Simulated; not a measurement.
# WN₂: a line through a two-coordinate scan

One line of a two-coordinate grid on WN2 (P-6m2, No. 187; 3 atoms in the cell): shift of N2 along [0 0 1] is varied, at volume per atom at fixed shape = 9.046 Å³.

Method: DFT PBE, scalar-relativistic, plane waves, PAW.

72 further runs of the same task are left out: 72 set aside as unsound or not needed.

## 1. The system as given

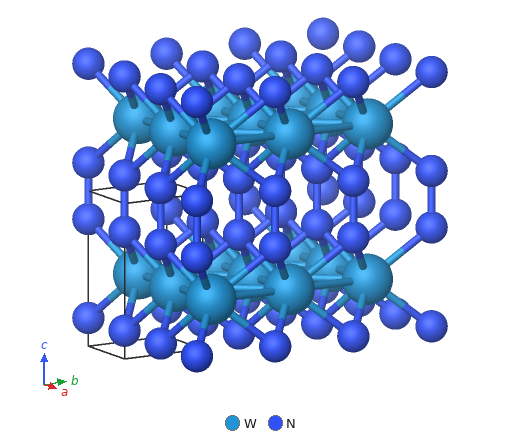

Start, viewed slightly off an axis; tungsten blue, nitrogen blue. 3×3×2 cells are drawn. Atoms on the faces are drawn again on the opposite ones.

As a file:

```
W N
1.0
     2.92526    0.00000    0.00000
    -1.46263    2.53335    0.00000
     0.00000    0.00000    3.91256
W N
1 2
Cartesian
  1.4626 0.8445 1.9563
  0.0000 0.0000 3.2015
  0.0000 0.0000 0.7111
```

It goes back to an entry of the Materials Project, which need not be the stable form.

It is the result of an earlier relaxation at this level (volume 9.66 Å³/atom; gap on the mesh: 1.11 eV).

## 2. The scan

Atoms count from 1 in the order of the input.

The energy is mapped over a free internal coordinate and the cell.

First coordinate, shift of N2 along [0 0 1], its symmetry partners moved as symmetry demands (measured in the relaxed cell): 11 values from −0.171 Å. Second coordinate, volume per atom at fixed shape: 11 values from 8.892 to 10.438 Å³.

Nothing else is relaxed (all other coordinates fixed). Energies count from the relaxed crystal. Points are written as (first, second).

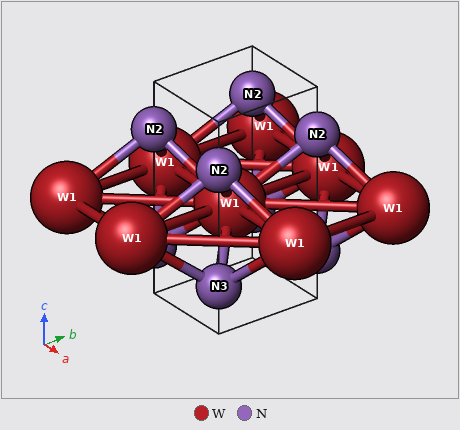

The geometry at (−0.171 Å, 9.046 Å³).

## 3. Grid point (−0.171 Å, 9.046 Å³)

File input.yaml:

```yaml
crystal:
  lattice:
    - [2.8614337434, 0.0, 0.0]
    - [-1.4307168717, 2.478074313, 0.0]
    - [0.0, 0.0, 3.827188191]
  atoms:
    - { symbol: W, position: [0.6666666667, 0.3333333333, 0.5] }
    - { symbol: "N", position: [1.0, 0.0, 0.7745469897] }
    - { symbol: "N", position: [1.0, 0.0, 0.2254530103] }
basis:
  ecutwfc: 520.0
kpoints:
  mp_grid: { grid: [12, 12, 8] }
hamiltonian:
  xc: pbe
scf:
  occupations: { method: gaussian, width: 0.05 }
output:
  forces: true
  stress: true
  eigenvalues: true
```

The run is started by

```bash
dft run input.yaml --threads 1 --pin off --max-ram 2048MiB --backend cpu --events-out ev --progress --plain --runs-dir out
```

Log (excerpt; [...] marks lines left out):

```text
Warning: RAYON_NUM_THREADS=1 ignored (pool sized by the plan → 1); use --threads N
[...]
Pseudopotentials: kind: paw
Pseudopotential: W, paw, valence charge 14, recommended cutoff 420 eV (normal), W.paw
Pseudopotential: N, paw, valence charge 5, recommended cutoff 420 eV (normal), N.paw
Functional definition: PBE
[...]
Crystal: 3 atoms, lattice volume = 27.138 Å³
Basis set: ecut = 520 eV, 723 PW (Γ), exchange–correlation on 48×48×60 points (8 copies of the dense FFT grid, shifted against one another)
Bands: 16, of which v1, the nominal top of the filled ones, is band 12 counted from 1 (11 counted from 0)
Symmetry: 12 space group operations
Space group: P-6m2 (ITA 187), of the structure as read, at distance tolerance 3.0e-5 Å
k-points: 95 of 1152 (time reversal used)
[...]
SCF iter   1: F=—  HF=-11152.057951 eV  |F-HF|=—  |Δ(HF+E_count)|=         —  Δρ=1.15e-2  dr2=2.43e-2  ethr=1.77e-3  ⟨swp⟩=6.0  Hψ=8341  notcnv=0
[...]
SCF iter   6: F=-11152.055417 eV  HF=-11152.055417 eV  |F-HF|=4.62e-10  |Δ(HF+E_count)|=   1.69e-7  Δρ=2.76e-6  dr2=1.56e-9  ethr=3.49e-10  ⟨swp⟩=3.6  Hψ=6492  notcnv=0
[...]
SCF converged after 6 iterations
Free energy (F): -11152.055417 eV
[...]
E sigma→0 (E₀):  -11152.055359 eV
Entropy (-TS):   -0.000114 eV (-0.038 meV/atom)
Fermi energy:    18.755218 eV
[...]
--- Forces (eV/Å), atoms counted from 1 ---
  atom   1  W     -0.00000000     0.00000000     0.00000000
  atom   2  N     -0.00000000     0.00000000     6.79722195
  atom   3  N     -0.00000000     0.00000000    -6.79722195
[...]
--- Stress (GPa, compression-positive) ---
       63.118636       0.000000       0.000000
        0.000000      63.118636       0.000000
        0.000000       0.000000      63.830037
  P = ⅓ Tr σ = 63.3558 GPa (633.558 kbar)
--- Band table (eV; the first three rows and the last of 95) ---
  k-point 0: bands = ["-55.8084", "-20.2091", "-19.9331", "-19.9331", "-1.1442", "6.3318", "7.6626", "11.7504", "11.7504", "15.2718", "15.2718", "19.7134", "22.2937", "22.5966", "22.5966", "23.3001"]
[...]
```

It took 2.3 s on 1 thread of Intel Xeon 6975P-C (Granite Rapids), shared host; peak memory 0.42 GiB.

Energy on the map's scale: 524 meV/atom.

## 4. Point (−0.137 Å, 9.046 Å³)

input.yaml: that of step 3 with these lines changed.

```diff
@@ -7,4 +7,4 @@
     - { symbol: W, position: [0.6666666667, 0.3333333333, 0.5] }
-    - { symbol: "N", position: [1.0, 0.0, 0.7745469897] }
-    - { symbol: "N", position: [1.0, 0.0, 0.2254530103] }
+    - { symbol: "N", position: [1.0, 0.0, 0.7832880751] }
+    - { symbol: "N", position: [1.0, 0.0, 0.2167119249] }
 basis:
```

The run is started by

```bash
dft run input.yaml --threads 1 --pin off --max-ram 2048MiB --backend cpu --events-out ev --progress --plain --runs-dir out
```

Log (excerpt; [...] marks lines left out):

```text
Warning: RAYON_NUM_THREADS=1 ignored (pool sized by the plan → 1); use --threads N
[...]
[... 4 set-up lines as earlier in the session ...]
[...]
Crystal: 3 atoms, lattice volume = 27.138 Å³
Basis set: ecut = 520 eV, 723 PW (Γ), exchange–correlation on 48×48×60 points (8 copies of the dense FFT grid, shifted against one another)
Bands: 16, of which v1, the nominal top of the filled ones, is band 12 counted from 1 (11 counted from 0)
[... 2 set-up lines as earlier in the session ...]
k-points: 95 of 1152 (time reversal used)
[...]
SCF iter   1: F=—  HF=-11152.477944 eV  |F-HF|=—  |Δ(HF+E_count)|=         —  Δρ=1.12e-2  dr2=1.69e-2  ethr=1.77e-3  ⟨swp⟩=6.0  Hψ=8334  notcnv=0
[...]
SCF iter   6: F=-11152.478412 eV  HF=-11152.478412 eV  |F-HF|=1.47e-9  |Δ(HF+E_count)|=   5.67e-8  Δρ=5.39e-6  dr2=5.43e-9  ethr=4.17e-10  ⟨swp⟩=5.5  Hψ=6146  notcnv=0
[...]
SCF converged after 6 iterations
Free energy (F): -11152.478412 eV
[...]
E sigma→0 (E₀):  -11152.478098 eV
Entropy (-TS):   -0.000628 eV (-0.209 meV/atom)
Fermi energy:    18.734559 eV
[...]
--- Forces (eV/Å), atoms counted from 1 ---
  atom   1  W     -0.00000000     0.00000000     0.00000000
  atom   2  N     -0.00000000     0.00000000     5.94693863
  atom   3  N     -0.00000000     0.00000000    -5.94693863
[...]
--- Stress (GPa, compression-positive) ---
       53.988266       0.000000       0.000000
        0.000000      53.988266       0.000000
        0.000000       0.000000      51.897493
  P = ⅓ Tr σ = 53.2913 GPa (532.913 kbar)
--- Band table (eV; the first three rows and the last of 95) ---
  k-point 0: bands = ["-55.7607", "-20.1436", "-19.8585", "-19.8585", "-1.1829", "6.3976", "7.5727", "11.9949", "11.9949", "15.5232", "15.5232", "19.3342", "22.1446", "22.1446", "22.3670", "23.3250"]
[...]
```

Run time: 2.2 s. Hardware: 1 thread of Intel Xeon 6975P-C (Granite Rapids), shared host; peak memory 0.42 GiB.

On the map this point reads 383 meV/atom.

## 5. The run at (−0.103 Å, 9.046 Å³)

input.yaml: that of step 4 with these lines changed.

```diff
@@ -7,4 +7,4 @@
     - { symbol: W, position: [0.6666666667, 0.3333333333, 0.5] }
-    - { symbol: "N", position: [1.0, 0.0, 0.7832880751] }
-    - { symbol: "N", position: [1.0, 0.0, 0.2167119249] }
+    - { symbol: "N", position: [1.0, 0.0, 0.7920291605] }
+    - { symbol: "N", position: [1.0, 0.0, 0.2079708395] }
 basis:
```

The run is started by

```bash
dft run input.yaml --threads 1 --pin off --max-ram 2048MiB --backend cpu --events-out ev --progress --plain --runs-dir out
```

Log (excerpt; [...] marks lines left out):

```text
[...]
SCF converged after 6 iterations
Free energy (F): -11152.857051 eV
[...]
E sigma→0 (E₀):  -11152.857044 eV
Entropy (-TS):   -0.000014 eV (-0.005 meV/atom)
Fermi energy:    19.002362 eV
[...]
--- Forces (eV/Å), atoms counted from 1 ---
  atom   1  W     -0.00000000     0.00000000     0.00000000
  atom   2  N     -0.00000000     0.00000000     5.20995504
  atom   3  N     -0.00000000     0.00000000    -5.20995504
[...]
--- Stress (GPa, compression-positive) ---
       45.813093       0.000000       0.000000
        0.000000      45.813093       0.000000
        0.000000       0.000000      40.414923
  P = ⅓ Tr σ = 44.0137 GPa (440.137 kbar)
--- Band table (eV; the first three rows and the last of 95) ---
  k-point 0: bands = ["-55.7171", "-20.0764", "-19.7932", "-19.7932", "-1.3212", "6.4904", "7.4784", "12.1962", "12.1962", "15.7934", "15.7934", "18.9435", "21.6953", "21.6953", "22.4397", "23.3587"]
[...]
```

Wall time 2.2 s (1 thread of Intel Xeon 6975P-C (Granite Rapids), shared host); peak memory 0.42 GiB.

Energy on the map's scale: 256 meV/atom.

## 6. Grid point (−0.068 Å, 9.046 Å³)

input.yaml: that of step 5 with these lines changed.

```diff
@@ -7,4 +7,4 @@
     - { symbol: W, position: [0.6666666667, 0.3333333333, 0.5] }
-    - { symbol: "N", position: [1.0, 0.0, 0.7920291605] }
-    - { symbol: "N", position: [1.0, 0.0, 0.2079708395] }
+    - { symbol: "N", position: [1.0, 0.0, 0.8007702459] }
+    - { symbol: "N", position: [1.0, 0.0, 0.1992297541] }
 basis:
```

The run is started by

```bash
dft run input.yaml --threads 1 --pin off --max-ram 2048MiB --backend cpu --events-out ev --progress --plain --runs-dir out
```

Log (excerpt; [...] marks lines left out):

```text
[...]
SCF converged after 6 iterations
Free energy (F): -11153.165851 eV
[...]
E sigma→0 (E₀):  -11153.165851 eV
Fermi energy:    19.037089 eV
[...]
--- Forces (eV/Å), atoms counted from 1 ---
  atom   1  W     -0.00000000     0.00000000     0.00000000
  atom   2  N     -0.00000000     0.00000000     3.97461557
  atom   3  N     -0.00000000     0.00000000    -3.97461557
[...]
--- Stress (GPa, compression-positive) ---
       38.108092       0.000000       0.000000
        0.000000      38.108092       0.000000
        0.000000       0.000000      33.518869
  P = ⅓ Tr σ = 36.5784 GPa (365.784 kbar)
--- Band table (eV; the first three rows and the last of 95) ---
  k-point 0: bands = ["-55.6910", "-20.0349", "-19.7413", "-19.7413", "-1.5526", "6.6212", "7.3961", "12.3591", "12.3591", "16.0886", "16.0886", "18.5398", "21.2582", "21.2582", "22.5147", "23.4012"]
[...]
```

Run time: 2.4 s. Hardware: 1 thread of Intel Xeon 6975P-C (Granite Rapids), shared host; peak memory 0.4 GiB.

Energy on the map's scale: 154 meV/atom.

## 7. Grid point (−0.034 Å, 9.046 Å³)

input.yaml: that of step 6 with these lines changed.

```diff
@@ -7,4 +7,4 @@
     - { symbol: W, position: [0.6666666667, 0.3333333333, 0.5] }
-    - { symbol: "N", position: [1.0, 0.0, 0.8007702459] }
-    - { symbol: "N", position: [1.0, 0.0, 0.1992297541] }
+    - { symbol: "N", position: [1.0, 0.0, 0.8095113313] }
+    - { symbol: "N", position: [1.0, 0.0, 0.1904886687] }
 basis:
```

The run is started by

```bash
dft run input.yaml --threads 1 --pin off --max-ram 2048MiB --backend cpu --events-out ev --progress --plain --runs-dir out
```

Log (excerpt; [...] marks lines left out):

```text
Warning: RAYON_NUM_THREADS=1 ignored (pool sized by the plan → 1); use --threads N
[...]
[... 4 set-up lines as earlier in the session ...]
[...]
Crystal: 3 atoms, lattice volume = 27.138 Å³
Basis set: ecut = 520 eV, 723 PW (Γ), exchange–correlation on 48×48×60 points (8 copies of the dense FFT grid, shifted against one another)
Bands: 16, of which v1, the nominal top of the filled ones, is band 12 counted from 1 (11 counted from 0)
[... 2 set-up lines as earlier in the session ...]
k-points: 95 of 1152 (time reversal used)
[...]
SCF iter   1: F=—  HF=-11153.380083 eV  |F-HF|=—  |Δ(HF+E_count)|=         —  Δρ=1.20e-2  dr2=1.47e-2  ethr=1.77e-3  ⟨swp⟩=6.0  Hψ=8243  notcnv=0
[...]
SCF iter   6: F=-11153.381222 eV  HF=-11153.381222 eV  |F-HF|=2.02e-9  |Δ(HF+E_count)|=   4.34e-8  Δρ=5.53e-6  dr2=2.30e-9  ethr=2.25e-10  ⟨swp⟩=3.1  Hψ=6075  notcnv=0
[...]
SCF converged after 6 iterations
Free energy (F): -11153.381222 eV
[...]
E sigma→0 (E₀):  -11153.381222 eV
Fermi energy:    19.352295 eV
[...]
--- Forces (eV/Å), atoms counted from 1 ---
  atom   1  W     -0.00000000     0.00000000     0.00000000
  atom   2  N     -0.00000000     0.00000000     2.39238321
  atom   3  N     -0.00000000     0.00000000    -2.39238321
[...]
--- Stress (GPa, compression-positive) ---
       31.149456       0.000000       0.000000
        0.000000      31.149456       0.000000
        0.000000       0.000000      30.763377
  P = ⅓ Tr σ = 31.0208 GPa (310.208 kbar)
--- Band table (eV; the first three rows and the last of 95) ---
  k-point 0: bands = ["-55.6706", "-19.9995", "-19.6973", "-19.6973", "-1.8920", "6.7775", "7.3187", "12.4696", "12.4696", "16.4055", "16.4055", "18.1365", "20.8294", "20.8294", "22.5877", "23.4585"]
[...]
```

It took 2.2 s on 1 thread of Intel Xeon 6975P-C (Granite Rapids), shared host; peak memory 0.4 GiB.

Energy on the map's scale: 82 meV/atom.

(Part 1 of 2 ends here.)
